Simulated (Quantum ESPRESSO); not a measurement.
## Energy of CdSe along an even scaling of the cell

System: CdSe (Fm-3m, 2 atoms in the cell).
Method: Kohn-Sham DFT of a periodic cell, PBE, SSSP 1.3 efficiency PBE, no spin polarisation (Quantum ESPRESSO 7.5).

The 7 runs differ only in the geometry, by an even scaling of the cell at fixed fractional positions. The structure derives from a Materials Project entry.

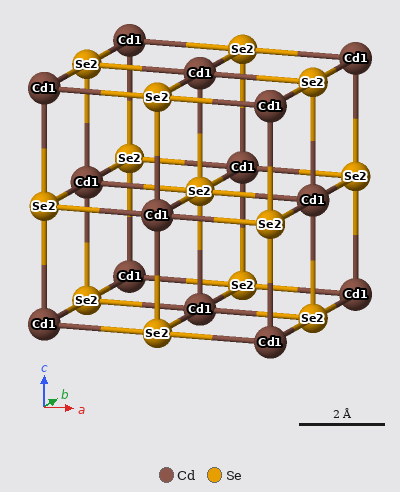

Figure 1. The structure of run 4 (ball-and-stick view of the cell 4 times as large as that of the calculation, set on its symmetry axes, seen slightly off an axis; atoms are numbered from 1 in the order of the input).

**Input of run 4**
```
&CONTROL
  calculation = 'scf'
  prefix = 'pwscf'
  outdir = './tmp'
  pseudo_dir = './pseudo'
  tprnfor = .true.
  tstress = .true.
  disk_io = 'nowf'
/
&SYSTEM
  ibrav = 0
  nat = 2
  ntyp = 2
  ecutwfc = 60
  ecutrho = 480
  nbnd = 15
  occupations = 'smearing'
  smearing = 'fd'
  degauss = 0.00367493
/
&ELECTRONS
  conv_thr = 4d-10
  electron_maxstep = 120
  mixing_beta = 0.5
/
ATOMIC_SPECIES
Cd   112.4140 Cd.pbe-dn-rrkjus_psl.0.3.1.UPF
Se    78.9710 Se_pbe_v1.uspp.F.UPF
CELL_PARAMETERS angstrom
   0.0000000000    2.8739580000    2.8739580000
   2.8739580000    0.0000000000    2.8739580000
   2.8739580000    2.8739580000    0.0000000000
ATOMIC_POSITIONS crystal
Cd     0.0000000000    0.0000000000    0.0000000000
Se     0.5000000000    0.5000000000    0.5000000000
K_POINTS automatic
8 8 8 0 0 0
```

Command:
```bash
OMP_NUM_THREADS=1 pw.x -in pw.in > pw.out
```

Lattice vectors (Å) and fractional positions of run 4:
```
   0.000000    2.873958    2.873958
   2.873958    0.000000    2.873958
   2.873958    2.873958    0.000000
Cd  0.000000  0.000000  0.000000
Se  0.500000  0.500000  0.500000
```

Run 2 differs from it as follows:
```diff
-   0.0000000000    2.8739580000    2.8739580000
-   2.8739580000    0.0000000000    2.8739580000
-   2.8739580000    2.8739580000    0.0000000000
+   0.0000000000    2.8351159683    2.8351159683
+   2.8351159683    0.0000000000    2.8351159683
+   2.8351159683    2.8351159683    0.0000000000
```

**Results, with one run withheld**

| run | volume per atom (Å³) | free energy per atom, from the lowest run given (meV) | pressure (GPa) |
| --- | --- | --- | --- |
| 1 | 22.314 | 15.88 | 3.97 |
| 2 | 22.788 | ? | ? |
| 3 | 23.263 | 1.20 | 0.98 |
| 4 | 23.738 | 0.00 | −0.27 |
| 5 | 24.213 | 2.28 | −1.38 |
| 6 | 24.687 | 7.69 | −2.38 |
| 7 | 25.162 | 15.89 | −3.27 |

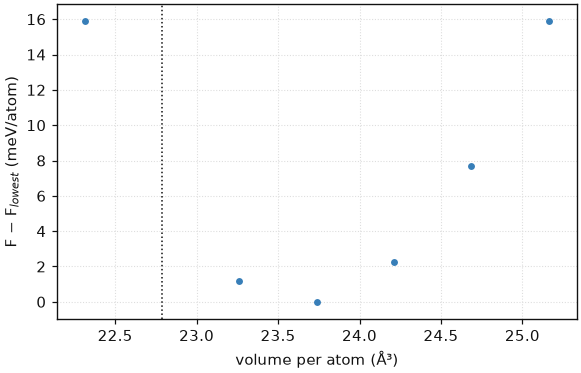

Figure 2. Free energy per atom of the runs given; the dotted line marks run 2.

Fit the runs given and predict run 2.

A cubic polynomial in V^(−2/3) (the Birch–Murnaghan form), fitted to the 6 runs given, misses them by at most 0.01 meV per atom. With x = V^(−2/3) − 0.12064 Å⁻², it reads F = 0.27862 − 955.86 x + 6.7245e+05 x² + 1.9964e+06 x³ (meV per atom). At run 2 it gives 6.35 meV per atom, and the run itself gives 6.33. The slope of the fit gives a pressure −dF/dV of 2.45 GPa there, and the run prints 2.39 GPa. The two needn't agree exactly: the fit is approximate, and the printed stress carries an error of its own. The fit has its minimum at 23.656 Å³ per atom, where V d²F/dV² gives 60 GPa: the bulk modulus at this level, since symmetry fixes the shape and the positions.

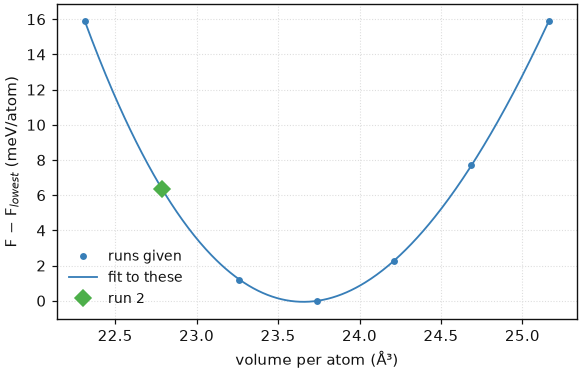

Figure 3. The fit and the withheld run.

**Some lines of the output (run 2)**
```
[...]
     unit-cell volume          =     307.5665 (a.u.)^3
     number of k points=    29  Fermi-Dirac smearing, width (Ry)=  0.0037
     total energy              =    -165.90976803 Ry
     total energy              =    -165.91828276 Ry
     total energy              =    -165.91868501 Ry
     total energy              =    -165.91876087 Ry
     total energy              =    -165.91876855 Ry
     total energy              =    -165.91877223 Ry
     total energy              =    -165.91877237 Ry
     the Fermi energy is     7.9227 ev
!    total energy              =    -165.91877241 Ry
     The total energy is F=E-TS. E is the sum of the following terms:
     Computing stress (Cartesian axis) and pressure
          total   stress  (Ry/bohr**3)                   (kbar)     P=       23.87
```

Time and hardware: 7 timed runs behind this (PBE single point; inputs of 2 atoms) took 20 to 27 s of wall time each (median 21 s), on one thread of Intel Xeon 6975P-C (Granite Rapids). The hosts were shared, so the times are rough.
